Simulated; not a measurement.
# Run report: Mo, geometry relaxation (part 2 of 2)

Continued. System: Mo (slab, 10 atoms in the cell). Method: DFT PBE, scalar-relativistic, plane waves, PAW, no spin polarisation; cutoff 420 eV, 7×7×1 k-mesh, Gaussian smearing of 0.1 eV. The structure derives from an entry of the Crystallography Open Database. The input holds or restrains some coordinates.

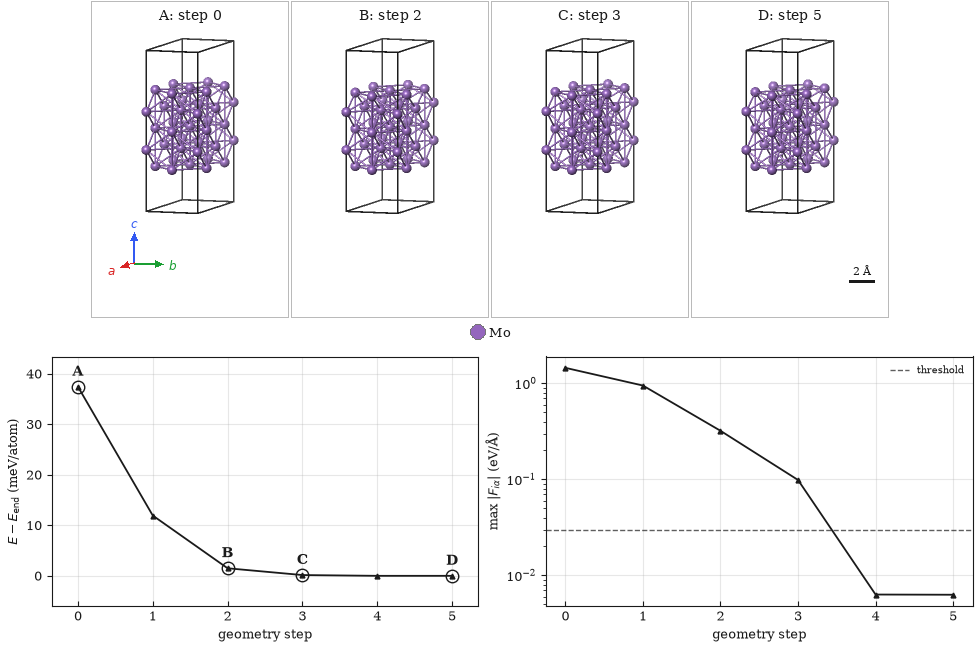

**Figure 1.** Frames of the restrained relaxation (ball-and-stick view of the 2 × 1 repeat of the cell, with the vacuum cut short, seen slightly off an axis) above the curves, on which the letters mark them (the first geometry is step 0 here and step 1 in the log).

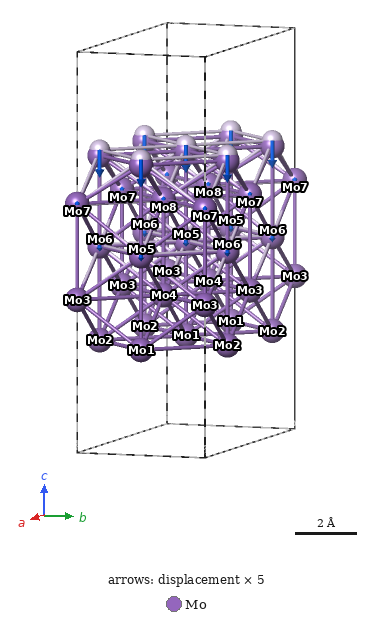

**Figure 2.** Start (faint) and end (solid) with the displacements as blue arrows, magnified 5 times (ball-and-stick view of the 2 × 1 repeat of the cell, with the vacuum cut short, seen slightly off an axis). Over 5 geometry steps the energy falls by 37.4 meV per atom. Largest force component left free by the constraints: 1.4 eV/Å at the start, 0.0063 eV/Å at the end. The largest moves, 0.19 Å, are those of Mo9 and Mo10. The cell doesn't change. Distances before and after: Mo5–Mo9 3.160 → 3.019 Å, Mo7–Mo10 2.737 → 2.620 Å, Mo1–Mo5 3.160 → 3.116 Å, Mo5–Mo7 2.737 → 2.778 Å. (Atoms are counted from 1 in the order of the input.)

```
SCF converged after 3 iterations
Free energy (F): -49551.726205 eV
Harris-Foulkes:  -49551.726205 eV  (|F-HF|=3.37e-8)
Internal energy: -49551.648032 eV  (E = F + TS)
E sigma→0 (E₀):  -49551.687119 eV
Entropy (-TS):   -0.078172 eV (-7.817 meV/atom)
Fermi energy:    4.517952 eV
Dipole field:    D = 0.003881 V/Å  (p = 0.009992 e·Å, saw-weighted, corrected)
Work function:   Φ+ = 3.8999 eV   Φ− = 3.9904 eV
Levels:          The Fermi level and band energies are counted from a zero that moves with the ramp; work functions are not
--- Per-component energies (eV) ---
  E_band       = -2831.240575
  E_kinetic    = 4395.224546
  E_local      = -163113.664404  (includes V_loc(G=0)·N_el)
  E_nonlocal   = 1436.694281
  E_hartree    = 79083.578146
  E_xc         = -1823.486914
  E_vxc        = -2274.508206  (∫ρ·V_xc dr)
  E_paw        = -32014.533161  (= ΣΔE_a)
  E_vpaw       = -1442.202505  (= ΣTr[D̂ρ^β])
  E_aug_tail   = 0.000428  (compensation charges beyond the density's cutoff)
  E_efield     = 0.000019  (sawtooth field / dipole correction)
  E_vefield    = 0.022216  (∫n·V_field dr)
  E_ewald      = 62484.539026
  E_smearing   = -0.078172  (= −TS)
  E_closure    = -0.000000  (closes the sum)
  Σ components = -49551.726205   (vs F -49551.726205, Δ=0.00e0)
--- Forces (eV/Å), atoms counted from 1 ---
  atom   1  Mo     0.00000000     0.00000000     1.11760353
  atom   2  Mo    -0.00000000     0.00000000     1.11760353
  atom   3  Mo    -0.00000000     0.00000000    -1.11452510
  atom   4  Mo    -0.00000000     0.00000000    -1.11452510
  atom   5  Mo     0.00000000     0.00000000    -0.00039904
  atom   6  Mo     0.00000000     0.00000000    -0.00039904
  atom   7  Mo    -0.00000000     0.00000000    -0.00627480
  atom   8  Mo    -0.00000000     0.00000000    -0.00627480
  atom   9  Mo    -0.00000000    -0.00000000     0.00364471
  atom  10  Mo    -0.00000000     0.00000000     0.00364471
  max |Σ_I F_I| component: 9.86e-5 eV/Å
--- Band table (eV; the first three rows and the last of 10) ---
  k-point 0: bands = ["-56.6965", "-56.5583", "-56.4772", "-56.3995", "-56.3955", "-56.3374", "-56.2662", "-56.2340", "-56.0968", "-56.0410", "-31.2763", "-31.2763", "-30.9614", "-30.9614", "-30.9313", "-30.8747", "-30.8747", "-30.7257", "-30.7172", "-30.6132", "-30.6132", "-30.5892", "-30.5586", "-30.5586", "-30.5094", "-30.4162", "-30.3875", "-30.3449", "-30.3449", "-30.2737", "-30.2343", "-30.1107", "-30.1107", "-30.0241", "-30.0241", "-30.0117", "-29.8494", "-29.8494", "-29.8030", "-29.8030", "-1.9842", "-0.5462", "-0.3951", "-0.2332", "-0.1117", "-0.0055", "0.4516", "1.0071", "1.1031", "1.2333", "1.2935", "1.2935", "1.6873", "1.8153", "1.8153", "2.2660", "2.3262", "2.5830", "2.5830", "3.2788", "3.2788", "3.3703", "3.7278", "3.7278", "3.8499", "3.8499", "4.1725", "4.4064", "4.4392", "4.4392", "4.4549", "4.5032", "5.7414", "5.8282", "5.8282", "5.8362", "5.8943", "6.0216", "6.2974", "6.2974", "6.4235", "6.4975", "6.6369", "6.8116"]
  k-point 1: bands = ["-56.6870", "-56.5607", "-56.4696", "-56.3977", "-56.3975", "-56.3397", "-56.2679", "-56.2380", "-56.0985", "-56.0467", "-31.2569", "-31.2295", "-31.0000", "-30.9618", "-30.9446", "-30.9016", "-30.8950", "-30.7149", "-30.7016", "-30.6629", "-30.6560", "-30.6309", "-30.5481", "-30.5047", "-30.4215", "-30.4180", "-30.3980", "-30.3567", "-30.3555", "-30.2748", "-30.1459", "-30.1064", "-30.1002", "-30.0902", "-30.0284", "-29.9862", "-29.8558", "-29.8473", "-29.8301", "-29.8056", "-1.7797", "-0.3807", "-0.2595", "-0.1016", "-0.0216", "0.1234", "0.5652", "1.0864", "1.0895", "1.1422", "1.3476", "1.4240", "1.6048", "1.8212", "1.9633", "2.1968", "2.4838", "2.5214", "2.6892", "2.9796", "3.0403", "3.1366", "3.5087", "3.6017", "3.7736", "3.8032", "3.9386", "4.2301", "4.3615", "4.5353", "4.8994", "5.0587", "5.2974", "5.5769", "5.6229", "5.6958", "5.8116", "5.8184", "6.0782", "6.1588", "6.2993", "6.3438", "6.4717", "6.5495"]
  k-point 2: bands = ["-56.6612", "-56.5707", "-56.4496", "-56.4026", "-56.3924", "-56.3484", "-56.2704", "-56.2483", "-56.1000", "-56.0615", "-31.2023", "-31.1094", "-31.0445", "-31.0174", "-30.9519", "-30.9484", "-30.8972", "-30.8352", "-30.7010", "-30.6801", "-30.6596", "-30.6524", "-30.5185", "-30.5037", "-30.4280", "-30.3852", "-30.3814", "-30.3538", "-30.2880", "-30.1936", "-30.1643", "-30.1078", "-30.0944", "-30.0607", "-30.0405", "-30.0122", "-29.8784", "-29.8660", "-29.8414", "-29.8127", "-1.2104", "0.1037", "0.1232", "0.1563", "0.2645", "0.4855", "0.8857", "1.0357", "1.1722", "1.3634", "1.4049", "1.4976", "1.6602", "1.8383", "2.0647", "2.2557", "2.3278", "2.4011", "2.5247", "2.6052", "2.7513", "2.7797", "2.8725", "3.0821", "3.2981", "3.7705", "3.9476", "4.1556", "4.3865", "4.7456", "4.7808", "4.8287", "4.9356", "5.1386", "5.1452", "5.3966", "5.5047", "5.6691", "5.8582", "5.9879", "6.1131", "6.1493", "6.4948", "6.5408"]
  k-point 9: bands = ["-56.5862", "-56.5776", "-56.4161", "-56.4150", "-56.3638", "-56.3575", "-56.2843", "-56.2821", "-56.1162", "-56.1120", "-31.2652", "-31.2628", "-31.2030", "-31.2007", "-30.9574", "-30.9303", "-30.8002", "-30.7858", "-30.6404", "-30.5767", "-30.5628", "-30.5455", "-30.4354", "-30.4308", "-30.4011", "-30.3943", "-30.3713", "-30.3311", "-30.2304", "-30.1869", "-30.1377", "-30.1139", "-30.1052", "-30.0463", "-30.0451", "-30.0438", "-29.9478", "-29.9218", "-29.8633", "-29.8587", "-0.3720", "-0.2968", "-0.2660", "-0.1835", "0.4270", "0.6025", "1.0538", "1.1461", "1.3929", "1.4816", "1.5299", "1.5676", "1.6253", "1.7295", "1.8484", "2.0690", "2.2028", "2.6910", "2.7035", "2.7550", "2.9586", "3.0670", "3.4547", "3.6150", "3.6323", "3.8302", "4.2972", "4.3176", "4.4412", "4.5556", "4.7732", "4.8395", "4.8928", "5.2052", "5.5457", "5.5878", "5.7102", "5.8958", "5.9788", "6.1130", "6.1793", "6.2287", "6.2715", "6.4675"]
--- Relaxed structure (6 steps of the walk, 6 accepted, 0 SCFs on fresh bases) ---
  F+E_penalty+E_count = -49551.72620479 eV   max|allowed force component| = 6.275e-3 eV/Å
  atoms:
    - { symbol: Mo, position: [0.0, 0.5, 0.3644802] }
    - { symbol: Mo, position: [0.5, 0.0, 0.3644802] }
    - { symbol: Mo, position: [0.0, 0.0, 0.4322401] }
    - { symbol: Mo, position: [0.5, 0.5, 0.4322401] }
    - { symbol: Mo, position: [-6.505598903596132e-35, 0.5, 0.4980968705840805] }
    - { symbol: Mo, position: [0.5, 1.359190456572801e-35, 0.4980968705840805] }
    - { symbol: Mo, position: [-1.158047101079984e-34, -2.693132793209265e-35, 0.5688791003165564] }
    - { symbol: Mo, position: [0.5, 0.5, 0.5688791003165564] }
    - { symbol: Mo, position: [5.79023550539992e-35, 0.5, 0.6275526976015797] }
    - { symbol: Mo, position: [0.5, -5.049623987267372e-36, 0.6275526976015797] }
```

## Trajectory as extended XYZ (Å, eV, eV/Å), 6 frames, from step=1 to step=6
```
10
Lattice="4.4695 0.0000 0.0000 0.0000 4.4695 0.0000 0.0000 0.0000 23.3209" Properties=species:S:1:pos:R:3:forces:R:3 step=1 energy=-49551.35201
Mo    0.0000    2.2348    8.5000    0.0000   0.0000   1.4495
Mo    2.2348    0.0000    8.5000    0.0000   0.0000   1.4495
Mo    0.0000    0.0000   10.0802    0.0000   0.0000  -1.2965
Mo    2.2348    2.2348   10.0802    0.0000   0.0000  -1.2965
Mo    0.0000    2.2348   11.6604    0.0000   0.0000   0.0000
Mo    2.2348    0.0000   11.6604    0.0000   0.0000   0.0000
Mo    0.0000    0.0000   13.2407    0.0000   0.0000   1.2965
Mo    2.2348    2.2348   13.2407    0.0000   0.0000   1.2965
Mo    0.0000    2.2348   14.8209    0.0000   0.0000  -1.4495
Mo    2.2348    0.0000   14.8209    0.0000   0.0000  -1.4495
10
Lattice="4.4695 0.0000 0.0000 0.0000 4.4695 0.0000 0.0000 0.0000 23.3209" Properties=species:S:1:pos:R:3:forces:R:3 step=2 energy=-49551.60690
Mo    0.0000    2.2348    8.5000    0.0000   0.0000   1.2985
Mo    2.2348    0.0000    8.5000    0.0000   0.0000   1.2985
Mo    0.0000    0.0000   10.0802    0.0000   0.0000  -0.6274
Mo    2.2348    2.2348   10.0802    0.0000   0.0000  -0.6274
Mo    0.0000    2.2348   11.6863    0.0000   0.0000  -0.7335
Mo    2.2348    0.0000   11.6863    0.0000   0.0000  -0.7335
Mo    0.0000    0.0000   13.3314    0.0000   0.0000  -0.8836
Mo    2.2348    2.2348   13.3314    0.0000   0.0000  -0.8836
Mo    0.0000    2.2348   14.6261    0.0000   0.0000   0.9479
Mo    2.2348    0.0000   14.6261    0.0000   0.0000   0.9479
10
Lattice="4.4695 0.0000 0.0000 0.0000 4.4695 0.0000 0.0000 0.0000 23.3209" Properties=species:S:1:pos:R:3:forces:R:3 step=3 energy=-49551.71124
Mo    0.0000    2.2348    8.5000    0.0000   0.0000   1.0580
Mo    2.2348    0.0000    8.5000    0.0000   0.0000   1.0580
Mo    0.0000    0.0000   10.0802    0.0000   0.0000  -1.3869
Mo    2.2348    2.2348   10.0802    0.0000   0.0000  -1.3869
Mo    0.0000    2.2348   11.5964    0.0000   0.0000  -0.0026
Mo    2.2348    0.0000   11.5964    0.0000   0.0000  -0.0026
Mo    0.0000    0.0000   13.2201    0.0000   0.0000   0.3203
Mo    2.2348    2.2348   13.2201    0.0000   0.0000   0.3203
Mo    0.0000    2.2348   14.5953    0.0000   0.0000   0.0104
Mo    2.2348    0.0000   14.5953    0.0000   0.0000   0.0104
10
Lattice="4.4695 0.0000 0.0000 0.0000 4.4695 0.0000 0.0000 0.0000 23.3209" Properties=species:S:1:pos:R:3:forces:R:3 step=4 energy=-49551.72467
Mo    0.0000    2.2348    8.5000    0.0000   0.0000   1.1353
Mo    2.2348    0.0000    8.5000    0.0000   0.0000   1.1353
Mo    0.0000    0.0000   10.0802    0.0000   0.0000  -1.0631
Mo    2.2348    2.2348   10.0802    0.0000   0.0000  -1.0631
Mo    0.0000    2.2348   11.6207    0.0000   0.0000   0.0212
Mo    2.2348    0.0000   11.6207    0.0000   0.0000   0.0212
Mo    0.0000    0.0000   13.2767    0.0000   0.0000   0.0051
Mo    2.2348    2.2348   13.2767    0.0000   0.0000   0.0051
Mo    0.0000    2.2348   14.6520    0.0000   0.0000  -0.0984
Mo    2.2348    0.0000   14.6520    0.0000   0.0000  -0.0984
10
Lattice="4.4695 0.0000 0.0000 0.0000 4.4695 0.0000 0.0000 0.0000 23.3209" Properties=species:S:1:pos:R:3:forces:R:3 step=5 energy=-49551.72620
Mo    0.0000    2.2348    8.5000    0.0000   0.0000   1.1176
Mo    2.2348    0.0000    8.5000    0.0000   0.0000   1.1176
Mo    0.0000    0.0000   10.0802    0.0000   0.0000  -1.1145
Mo    2.2348    2.2348   10.0802    0.0000   0.0000  -1.1145
Mo    0.0000    2.2348   11.6161    0.0000   0.0000  -0.0004
Mo    2.2348    0.0000   11.6161    0.0000   0.0000  -0.0004
Mo    0.0000    0.0000   13.2668    0.0000   0.0000  -0.0063
Mo    2.2348    2.2348   13.2668    0.0000   0.0000  -0.0063
Mo    0.0000    2.2348   14.6351    0.0000   0.0000   0.0036
Mo    2.2348    0.0000   14.6351    0.0000   0.0000   0.0036
10
Lattice="4.4695 0.0000 0.0000 0.0000 4.4695 0.0000 0.0000 0.0000 23.3209" Properties=species:S:1:pos:R:3:forces:R:3 step=6 energy=-49551.72620
Mo    0.0000    2.2348    8.5000    0.0000   0.0000   1.1176
Mo    2.2348    0.0000    8.5000    0.0000   0.0000   1.1176
Mo    0.0000    0.0000   10.0802    0.0000   0.0000  -1.1145
Mo    2.2348    2.2348   10.0802    0.0000   0.0000  -1.1145
Mo    0.0000    2.2348   11.6161    0.0000   0.0000  -0.0004
Mo    2.2348    0.0000   11.6161    0.0000   0.0000  -0.0004
Mo    0.0000    0.0000   13.2668    0.0000   0.0000  -0.0063
Mo    2.2348    2.2348   13.2668    0.0000   0.0000  -0.0063
Mo    0.0000    2.2348   14.6351    0.0000   0.0000   0.0036
Mo    2.2348    0.0000   14.6351    0.0000   0.0000   0.0036
```

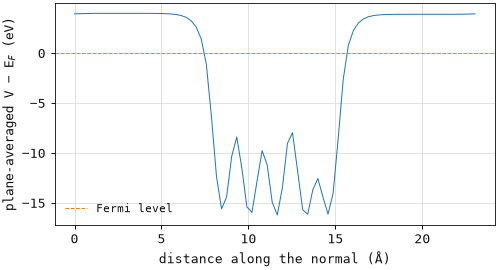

**Figure 3.** Plane average of the electrostatic potential energy of an electron across the cell, from the Fermi level. The vacuum level lies 3.90 eV above the Fermi level on the upper side and 3.99 eV on the lower.

This output came from the following input.

## Input
```yaml
crystal:
  lattice:
    - [4.4695390375, 0.0, 0.0]
    - [0.0, 4.4695390375, 0.0]
    - [0.0, 0.0, 23.3208827244]
  atoms:
    - { symbol: Mo, position: [0.0, 0.5, 0.3644802] }
    - { symbol: Mo, position: [0.5, 0.0, 0.3644802] }
    - { symbol: Mo, position: [0.0, 0.0, 0.4322401] }
    - { symbol: Mo, position: [0.5, 0.5, 0.4322401] }
    - { symbol: Mo, position: [0.0, 0.5, 0.5] }
    - { symbol: Mo, position: [0.5, 0.0, 0.5] }
    - { symbol: Mo, position: [0.0, 0.0, 0.5677599] }
    - { symbol: Mo, position: [0.5, 0.5, 0.5677599] }
    - { symbol: Mo, position: [0.0, 0.5, 0.6355198] }
    - { symbol: Mo, position: [0.5, 0.0, 0.6355198] }
basis:
  ecutwfc: 420
kpoints:
  mp_grid: { grid: [7, 7, 1] }
hamiltonian:
  xc: pbe
scf:
  occupations: { method: gaussian, width: 0.1 }
output:
  forces: true
  eigenvalues: true
relax:
  adjacent_minimum: "off"
  f_tol: 0.03
  max_steps: 70
  constraints: [{ sites: [0, 1, 2, 3] }]
efield:
  axis: 3
  dipole_correction: true
```

Launch command:
```bash
dft run input.yaml --threads 2 --pin off --max-ram 5120MiB --backend cpu --events-out ev --progress --plain --runs-dir out
```

## Key numbers

- outcome: converged under the restraints of the input
- electrons treated: 140
- free energy: −49551.7262 eV
- work function, top face: 3.90 eV
- work function, bottom face: 3.99 eV
- Fermi energy: 4.518 eV
- gap on the k-point mesh: none (metallic)
- final volume: 465.88 Å³
- work function (upper face): 3.90 eV
- largest force (length of the vector) at the end, held atoms and coordinates included: 1.118 eV/Å
- hardware: 2 threads of Intel Xeon @ 2.50GHz (Skylake/Cascade Lake), 64 GiB of memory available, shared host
- wall time: 1.7 min (CPU time 3.2 min)
- peak memory: 0.92 GiB
